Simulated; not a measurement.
# ZrTiN2 (R-3m): equation of state

Aim: energy against volume of ZrTiN2 in PBE, for its equilibrium volume and stiffness.

All numbers are computed with an electronic-structure code; they aren't measurements. Logs are shortened: lines on timing, memory, paths and dates and some standing lists are left out, and cuts for length are marked.

## 1. The structure

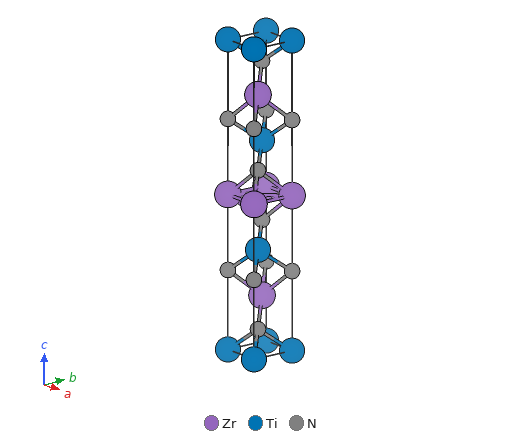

The structure, seen slightly off an axis (zirconium purple, titanium blue, nitrogen grey).

The cell comes from a database or a generator and needn't be the stable form of this composition.

## 2. Single point, PBE, 10.32 Å³/atom (volume scaled by 0.94)

Contents of input.yaml:

```yaml
crystal:
  lattice:
    - [1.5417824531, 0.8901485143, 5.0136704097]
    - [-1.5417824531, 0.8901485143, 5.0136704097]
    - [0.0, -1.7802970287, 5.0136704097]
  atoms:
    - { symbol: Zr, position: [0.5, 0.5, 0.5] }
    - { symbol: Ti, position: [0.0, 0.0, 0.0] }
    - { symbol: "N", position: [0.256326, 0.256326, 0.256326] }
    - { symbol: "N", position: [0.743674, 0.743674, 0.743674] }
hamiltonian:
  xc: pbe
  pseudopotentials: { kind: paw }
kpoints:
  mp_grid: { grid: [10, 10, 10] }
scf:
  occupations: { method: fermi_dirac, width: 0.05 }
output:
  forces: true
  stress: true
  eigenvalues: true
  write_density: true
  write_potential: true
  elf: true
  volumetric_format: npy
```

Potentials or basis: built-in PAW.

The run is started by

```
> dft run input.yaml --threads 2 --pin off --max-ram 5120MiB --backend cpu --events-out ev --progress --plain --runs-dir out
```

The program printed:

```text
Warning: RAYON_NUM_THREADS=2 ignored (pool sized by the plan → 2); use --threads N
basis.fft_grid_basis auto: the FFT boxes are laid along the combinations [[1, -1, 0], [0, 1, 0], [0, -1, 1]] of the cell's own vectors, 3.084, 5.320 and 3.084 Å long. The dense box has 24×36×24 points. Along the cell's own vectors, as sized, it would have 36×36×36, 2.25 times as many. Of the 12 symmetry operations that the crystal satisfies within crystal.symmetry.tolerance (time reversal apart; of a slab, those that keep its plane) the dense box along the cell's own vectors carries 12, and the one as laid loses 8 of those. basis.fft_grid_basis: typed keeps the cell's own vectors: state it where this run's energies or levels are differenced outside the engine with another run's, or held beside a run that keeps those vectors. Those combinations have planes normal to reciprocal vector 3, as the cell's own vectors have. Each planar average written beside output.write_density, output.write_potential has a row for each plane of the box: 24. The volumetric files lie along those combinations, not along the cell's own vectors: a cube or XSF file states them, and fields.json those of NumPy files.
Engine: dft, aarch64-unknown-linux-gnu
Pseudopotentials: kind: paw
Pseudopotential: Zr, paw, valence charge 12, recommended cutoff 420 eV (normal), Zr.paw
Pseudopotential: Ti, paw, valence charge 12, recommended cutoff 420 eV (normal), Ti.paw
Pseudopotential: N, paw, valence charge 5, recommended cutoff 420 eV (normal), N.paw
Functional definition: PBE
  parameter kappa = 0.804
  parameter beta = 0.06672455060314922
  exchange = pbe_x(kappa = kappa, mu = beta*pi^2/3)
  correlation = pbe_c(beta = beta)
Crystal: 4 atoms, lattice volume = 41.285 Å³
Basis set: ecut = 420 eV, 821 PW (Γ), FFT grids on a1−a2, a2, −a2+a3, exchange–correlation on 48×72×48 points (8 copies of the dense FFT grid, shifted against one another)
Bands: 21, of which v1, the nominal top of the filled ones, is band 17 counted from 1 (16 counted from 0)
Symmetry: 12 space group operations
Space group: R-3m (ITA 166), of the structure as read, at distance tolerance 3.5e-5 Å
k-points: 116 of 1000
Non-local potential: Zr, projectors of the file, l = 0: 3, l = 1: 2, l = 2: 2, l = 3: 2
Non-local potential: Ti, projectors of the file, l = 0: 3, l = 1: 2, l = 2: 3, l = 3: 1
Non-local potential: N, projectors of the file, l = 0: 2, l = 1: 2, l = 2: 1
PAW form: soft (Blöchl's): semilocal exchange-correlation on the pseudo side does not see the compensation charge
PAW one-centre angular grid: Zr, 590 points (default); XC on 64 Gauss nodes
PAW one-centre angular grid: Ti, 590 points (default); XC on 64 Gauss nodes
PAW one-centre angular grid: N, 110 points (default); XC on 64 Gauss nodes
Initial density: superposition of atomic densities (neutral atoms: chi_scale 0, normalization atom), corrected by the library's trained network
Initial wavefunctions: pseudopotential atomic-orbital guess
Functional: x = pbe(κ = 0.804, μ = 0.2195149727645171), c = pbe(β = 0.06672455060314922)
SCF iter   1: F=—  HF=-7458.140455 eV  |F-HF|=—  |Δ(HF+E_count)|=         —  Δρ=2.83e-3  dr2=7.96e-3  ethr=1.77e-3  ⟨swp⟩=4.8  Hψ=10455  notcnv=0
preconditioner: auto → Kerker (q_TF=auto, 2.641 Å⁻¹)  [metal: Δε(μ)=0.020 eV  Ē_g=13.827 eV  σ=0.050 eV  W_gap=0.10  n_scr=16 (ndim 8)  ℏωp=28.3 eV  f_vac=0.000  D(μ)=1.19/eV (n_scr^D=2)]
SCF iter   2: F=—  HF=-7458.139250 eV  |F-HF|=—  |Δ(HF+E_count)|=   1.20e-3  Δρ=1.60e-3  dr2=2.75e-3  ethr=2.34e-5  ⟨swp⟩=1.1  Hψ=3384  notcnv=0
SCF iter   3: F=—  HF=-7458.139012 eV  |F-HF|=—  |Δ(HF+E_count)|=   2.38e-4  Δρ=2.83e-4  dr2=4.98e-5  ethr=8.09e-6  ⟨swp⟩=2.1  Hψ=2861  notcnv=0
SCF iter   4: F=—  HF=-7458.138967 eV  |F-HF|=—  |Δ(HF+E_count)|=   4.49e-5  Δρ=8.03e-5  dr2=5.06e-6  ethr=1.46e-7  ⟨swp⟩=2.0  Hψ=3226  notcnv=0
SCF iter   5: F=—  HF=-7458.138966 eV  |F-HF|=—  |Δ(HF+E_count)|=   7.88e-7  Δρ=2.15e-5  dr2=2.59e-7  ethr=1.49e-8  ⟨swp⟩=2.0  Hψ=3277  notcnv=0
SCF iter   6: F=-7458.138966 eV  HF=-7458.138966 eV  |F-HF|=6.01e-9  |Δ(HF+E_count)|=   5.02e-8  Δρ=5.46e-6  dr2=1.29e-8  ethr=2.94e-10  ⟨swp⟩=8.2  Hψ=14695  notcnv=0
SCF 1 converged in 6 iterations: F = -7458.138966 eV  dr2 = 1.29e-8
SCF converged after 6 iterations
Free energy (F): -7458.138966 eV
Harris-Foulkes:  -7458.138966 eV  (|F-HF|=6.01e-9)
Internal energy: -7458.128490 eV  (E = F + TS)
E sigma→0 (E₀):  -7458.133728 eV
Entropy (-TS):   -0.010476 eV (-2.619 meV/atom)
Fermi energy:    18.244835 eV
--- Per-component energies (eV) ---
  E_band       = -88.616160
  E_kinetic    = 880.417375
  E_local      = -1380.691080  (includes V_loc(G=0)·N_el)
  E_nonlocal   = 174.828544
  E_hartree    = 499.505565
  E_xc         = -385.933546
  E_vxc        = -474.709793  (∫ρ·V_xc dr)
  E_paw        = -4254.923052  (= ΣΔE_a)
  E_vpaw       = -287.474377  (= ΣTr[D̂ρ^β])
  E_aug_tail   = 0.000308  (compensation charges beyond the density's cutoff)
  E_ewald      = -2991.332604
  E_smearing   = -0.010476  (= −TS)
  E_closure    = 0.000000  (closes the sum)
  Σ components = -7458.138966   (vs F -7458.138966, Δ=0.00e0)
--- Forces (eV/Å), atoms counted from 1 ---
  atom   1  Zr    -0.00000000     0.00000000    -0.00000000
  atom   2  Ti     0.00000000    -0.00000000    -0.00000000
  atom   3  N      0.00000000     0.00000000    -0.04842258
  atom   4  N     -0.00000000    -0.00000000     0.04842258
  max |Σ_I F_I| component: 1.39e-17 eV/Å
--- Stress (GPa, compression-positive) ---
       14.381673       0.000000      -0.000000
        0.000000      14.381673      -0.000000
       -0.000000      -0.000000      15.323103
  P = ⅓ Tr σ = 14.6955 GPa (146.955 kbar)
--- Band table (eV; the first three rows and the last of 116) ---
  k-point 0: bands = ["-39.5003", "-31.0367", "-15.8696", "-15.6252", "-15.6252", "-9.4253", "-8.6144", "-8.6144", "1.4043", "4.0633", "10.2530", "12.4748", "12.4748", "15.8606", "15.8606", "15.9459", "17.7040", "17.7040", "17.7309", "19.3094", "19.3094"]
  k-point 1: bands = ["-39.4957", "-31.0207", "-15.8592", "-15.6632", "-15.6333", "-9.3987", "-8.7552", "-8.6419", "1.5999", "3.9096", "10.5160", "12.5732", "12.6106", "14.8213", "15.4487", "15.4526", "17.6285", "18.1856", "18.2309", "19.5563", "19.9569"]
  k-point 2: bands = ["-39.4838", "-30.9786", "-15.8323", "-15.7612", "-15.6542", "-9.3283", "-9.1055", "-8.7130", "2.0879", "3.5787", "11.1130", "12.8184", "12.8704", "13.2532", "14.6231", "14.7847", "17.4518", "18.9998", "19.1533", "19.6726", "20.1659"]
  k-point 115: bands = ["-39.5000", "-31.0382", "-15.8437", "-15.6252", "-15.6252", "-9.5051", "-8.6153", "-8.6153", "2.6112", "2.6436", "12.5327", "12.7018", "13.5165", "13.5165", "13.8110", "13.8110", "18.6234", "18.6234", "18.8256", "19.0765", "19.6597"]
```

It took 3 s on 2 threads of Arm Neoverse V2, shared host; peak memory 0.4 GiB.

Results:

| Quantity | Value |
| --- | --- |
| Free energy | -7458.1390 eV |
| Pressure | 14.7 GPa |
| Largest force | 0.048 eV/Å |
| Band gap on the k mesh | none (metal or under the smearing width) |

Caveat: the pressure holds a Pulay correction of +0.4 GPa for the finite cutoff.

## 3. Single point, PBE, 10.54 Å³/atom (volume scaled by 0.96)

input.yaml, as its differences from that of step 2:

```diff
@@ -2,5 +2,5 @@
   lattice:
-    - [1.5417824531, 0.8901485143, 5.0136704097]
-    - [-1.5417824531, 0.8901485143, 5.0136704097]
-    - [0.0, -1.7802970287, 5.0136704097]
+    - [1.5526404338, 0.8964173724, 5.0489791111]
+    - [-1.5526404338, 0.8964173724, 5.0489791111]
+    - [0.0, -1.7928347448, 5.0489791111]
   atoms:
```

Potentials or basis: built-in PAW.

The run is started by

```
> dft run input.yaml --threads 2 --pin off --max-ram 5120MiB --backend cpu --events-out ev --progress --plain --runs-dir out
```

It took 3 s on 2 threads of Arm Neoverse V2, shared host; peak memory 0.4 GiB.

It converged, with:

- Free energy: -7458.2015 eV
- Pressure: 8.2 GPa
- Largest force: 0.104 eV/Å
- Band gap on the k mesh: none (metal or under the smearing width)

Caveat: the pressure holds a Pulay correction of +0.4 GPa for the finite cutoff.

## 4. Single point, PBE, 10.76 Å³/atom (volume scaled by 0.98)

input.yaml, as its differences from that of step 3:

```diff
@@ -2,5 +2,5 @@
   lattice:
-    - [1.5526404338, 0.8964173724, 5.0489791111]
-    - [-1.5526404338, 0.8964173724, 5.0489791111]
-    - [0.0, -1.7928347448, 5.0489791111]
+    - [1.5633486372, 0.9025997565, 5.0838007571]
+    - [-1.5633486372, 0.9025997565, 5.0838007571]
+    - [0.0, -1.8051995131, 5.0838007571]
   atoms:
@@ -21,5 +21 @@
   eigenvalues: true
-  write_density: true
-  write_potential: true
-  elf: true
-  volumetric_format: npy
```

The run is started by

```
> dft run input.yaml --threads 2 --pin off --max-ram 5120MiB --backend cpu --events-out ev --progress --plain --runs-dir out
```

Run time: 2.1 s. Hardware: 2 threads of Arm Neoverse V2, shared host; peak memory 0.4 GiB.

Results (log left out):

```yaml
Free_energy: -7458.2305 eV
Pressure: 2.4 GPa
Largest_force: 0.156 eV/Å
Band_gap_on_the_k_mesh: none (metal or under the smearing width)
```

Caveat: the pressure holds a Pulay correction of +0.4 GPa for the finite cutoff.

(Continued in part 2 of 2.)
